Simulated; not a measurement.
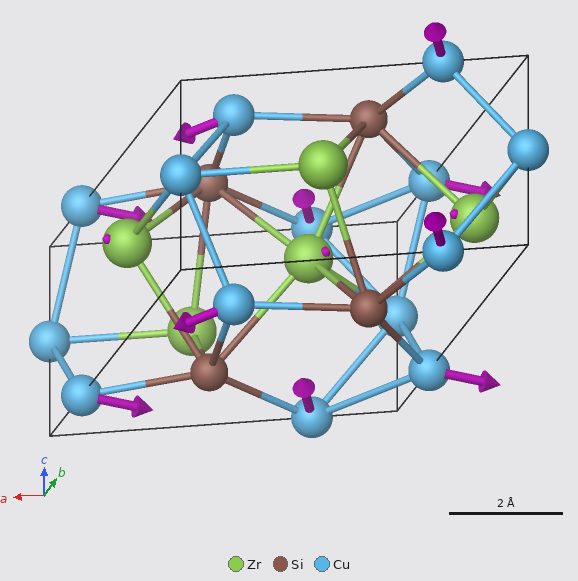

One vibrational mode of a crystal of Zr₃Cu₄Si₂ at the zone centre. The purple arrows give the relative displacements of the atoms. A ball-and-stick model of the cell of the calculation, seen from a free direction.

Computed with an electronic-structure code, DFT LDA, scalar-relativistic, plane waves, PAW.

Input
```yaml
crystal:
  lattice:
    - [6.2403186256, 0.0, 0.0]
    - [-3.1201593128, 5.4042744575, 0.0]
    - [0.0, 0.0, 3.9203176646]
  atoms:
    - { symbol: Zr, position: [0.5904830015, 0.0, 0.5] }
    - { symbol: Zr, position: [0.4095169985, 0.4095169985, 0.5] }
    - { symbol: Zr, position: [0.0, 0.5904830015, 0.5] }
    - { symbol: Si, position: [0.3333333333, 0.6666666667, 0.0] }
    - { symbol: Si, position: [0.6666666667, 0.3333333333, 0.0] }
    - { symbol: Cu, position: [0.0, 0.0, 0.5] }
    - { symbol: Cu, position: [0.2449786031, 0.0, 0.0] }
    - { symbol: Cu, position: [0.7550213969, 0.7550213969, 0.0] }
    - { symbol: Cu, position: [0.0, 0.2449786031, 0.0] }
basis:
  ecutwfc: 420
kpoints:
  mp_grid: { grid: [9, 9, 10] }
hamiltonian:
  xc: lda
scf:
  occupations: { method: fermi_dirac, width: 0.15 }
output:
  eigenvalues: true
phonons:
  method: dfpt
  eigenvectors: true
```

The frequencies depend somewhat on the k-mesh and the smearing.

**Give the symmetry, activity and frequency of this mode.**

This is the A₂′ mode at 161 cm⁻¹, optical level 6 of 16, counted from below, silent by symmetry (neither infrared- nor Raman-active). The Si and Cu (1b) atoms stay at rest; atoms of one kind move against one another, with no net shift of any sublattice; the kinetic energy is shared as Cu 98 %, Zr 2 %.

Timing: the LDA phonon run behind this took 13 min of wall time on 4 threads (processor not recorded). The program was a development build.
